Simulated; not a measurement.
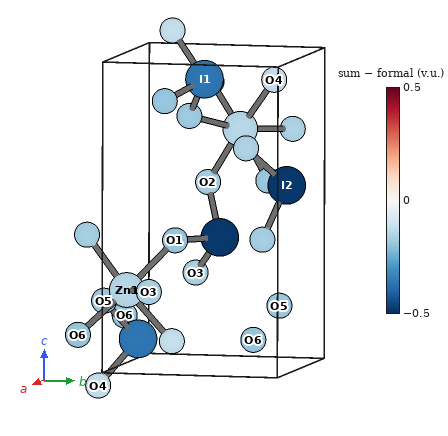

Atoms of ZnI$_{2}$O$_{6}$ (P2_1, No. 4) coloured by their computed bond-valence sum less the size of their formal valence (view slightly off an axis).

Bond valence s = exp((R0 − d)/b), R0 fitted to published crystal structures with b = 0.37 Å; R0 in Å: Zn2+–O 1.689; I5+–O 1.973.

Origin of the cell: the end point of a relaxation with DFT, PBE, plane waves, PAW.

```
CELL_PARAMETERS angstrom
5.55695 0.00000 0.00000
0.00000 5.45717 0.00000
-0.08267 0.00000 9.40403
ATOMIC_POSITIONS crystal
Zn 0.77220 0.07941 0.25356
Zn 0.22780 0.57941 0.74644
I 0.73339 0.50971 0.93643
I 0.26661 0.00971 0.06357
I 0.72289 0.97724 0.60166
I 0.27711 0.47724 0.39834
O 0.55809 0.29719 0.40351
O 0.44191 0.79719 0.59649
O 0.14396 0.37450 0.56652
O 0.85604 0.87450 0.43348
O 0.09843 0.29214 0.27095
O 0.90157 0.79214 0.72905
O 0.34908 0.80495 0.91513
O 0.65092 0.30495 0.08487
O 0.47025 0.86963 0.19678
O 0.52975 0.36963 0.80322
O 0.98511 0.85823 0.11905
O 0.01489 0.35823 0.88095
```

Site labels: Zn1 at 0.772, 0.079, 0.254; I1 at 0.733, 0.510, 0.936; I2 at 0.723, 0.977, 0.602; O1 at 0.558, 0.297, 0.404; O2 at 0.144, 0.374, 0.567; O3 at 0.098, 0.292, 0.271; O4 at 0.349, 0.805, 0.915; O5 at 0.470, 0.870, 0.197; O6 at 0.985, 0.858, 0.119.

Which site departs most from its formal valence?

I2, whose sum is 4.52 against 5: it is underbonded, its bonds being long for the ion.

Give the sums of all sites.

```tsv
site	x, y, z	formal valence	bond-valence sum	difference
Zn1	0.772, 0.079, 0.254	+2	1.86	-0.14
I1	0.733, 0.510, 0.936	+5	4.64	-0.36
I2	0.723, 0.977, 0.602	+5	4.52	-0.48
O1	0.558, 0.297, 0.404	−2	1.81	-0.19
O2	0.144, 0.374, 0.567	−2	1.84	-0.16
O3	0.098, 0.292, 0.271	−2	1.85	-0.15
O4	0.349, 0.805, 0.915	−2	1.88	-0.12
O5	0.470, 0.870, 0.197	−2	1.82	-0.18
O6	0.985, 0.858, 0.119	−2	1.81	-0.19
```

Is the structure strained by this measure?

The global instability index (root mean square of the differences over all atoms) is 0.25 v.u.: above 0.2, which by the usual rule of thumb marks a strained structure, or a parameter that doesn't suit the bond. Cells relaxed with PBE tend to have slightly long bonds, which would lower such sums; a cell held at other lengths needn't follow.

Time and hardware: the PBE relaxation behind this (18 atoms in its input) needed 2.9 min of wall time on one NVIDIA H100 GPU, with 4 threads of AMD EPYC 7R13 (Zen 3). The host was shared, so the time is rough. The program was a development build.
